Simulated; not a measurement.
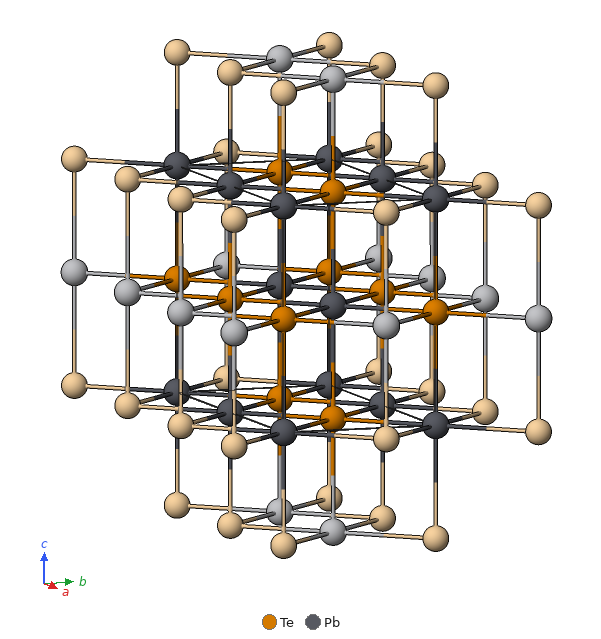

The image is a ball-and-stick drawing of a crystal, viewed slightly off an axis. The lines enclose the unit cell; boundary atoms appear with their images. Periodic images bonded to atoms of the box are shown as well, in fainter colours.

TePb, a = 9.172 Å, b = 4.586 Å, c = 6.499 Å, α = 90.00°, β = 90.00°, γ = 90.00°. Within 0.01 Å the space group is Fm-3m (No. 225), face-centred cubic: rock salt (NaCl type). The structure comes from a structure listed in the Materials Project. Earlier steps of the study, as a rule a relaxation of our own, may have changed the cell and positions, so they can lie some per cent off the listed ones. A calculation with the program used it as input.

This one geometry was computed with an electronic-structure code (DFT, plane waves, PAW) at five levels of theory: PBE, r2SCAN, PBE with spin-orbit coupling, PBE0 and HSE06.

Question: How does the band gap change with the level of theory?

Answer: PBE with spin-orbit coupling: a gap of 0.06 eV, direct; PBE: a gap of 0.76 eV, direct; r2SCAN: a gap of 1.05 eV, direct; HSE06: a gap of 1.17 eV, direct; PBE0: a gap of 1.76 eV, direct.

Question: Collect the results in a table.

Answer:
| level | cutoff (eV) | k-mesh of the run's cell | gap (eV) | pressure (GPa) |
| --- | --- | --- | --- | --- |
| PBE | 420 | 4×6×4 | 0.76 | 1.5 |
| r2SCAN | 500 | 4×6×4 | 1.05 | 0.9 |
| PBE with spin-orbit coupling | 420 | 4×6×4 | 0.06 | 1.3 |
| PBE0 | 420 | 2×4×2 | 1.76 | 1.2 |
| HSE06 | 420 | 2×4×2 | 1.17 | 1.2 |

Gaps are taken on the k-mesh, the band path or extra points of each run.

Timing: 5 timed runs behind this (inputs of 8 atoms) needed 27 s to 3.3 min of wall time each (median 3.1 min), on 4 threads of Arm Neoverse V1. Of these: PBE band structure, 27 s; r2SCAN single point, 33 s; HSE06 single point, 3.1 min; PBE0 single point, 3.2 min. Launch command: `dft run input.yaml --threads 4 --pin off --max-ram 5529MiB --backend cpu --events-out ev --progress --plain --runs-dir out`. This isn't a like-for-like benchmark. The hosts were shared, and the program was a development build.
